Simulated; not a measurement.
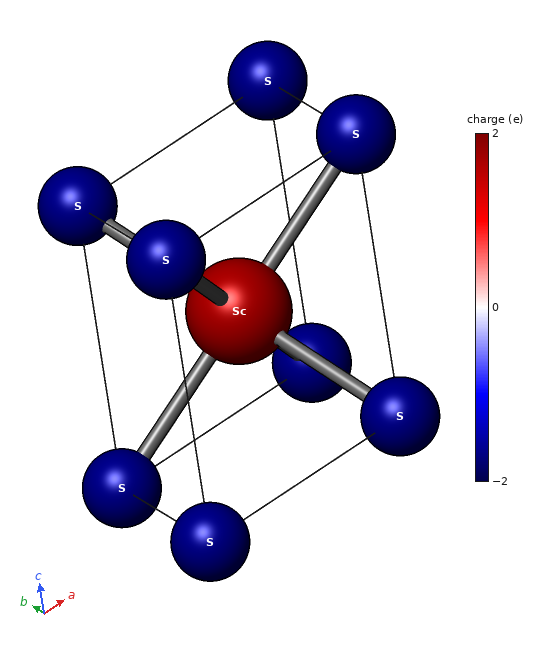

Structure drawing (ball-and-stick), viewed slightly off an axis. The outline marks the simulation cell. The atoms of this ScS cell are coloured by their Bader charge.

Level of theory and settings: DFT, PAW plane waves, r2SCAN, wavefunction cutoff 500 eV, k-grid 11×11×11, Fermi-Dirac smearing of 0.13 eV, no spin polarisation.

Question: Which element is the most positive, and which the most negative?

Answer: Most positive: Sc; most negative: S. Charges: about Sc +1.6 e; S -1.6 e.

The structure is a structure as deposited in the Crystallography Open Database, scaled to 103.1 % of the listed volume; no relaxation was done. An electronic-structure calculation with the program was run on it.

The run behind this (2 atoms in its input) took 11 s (wall time) on one thread (processor not recorded). The program was a development build.
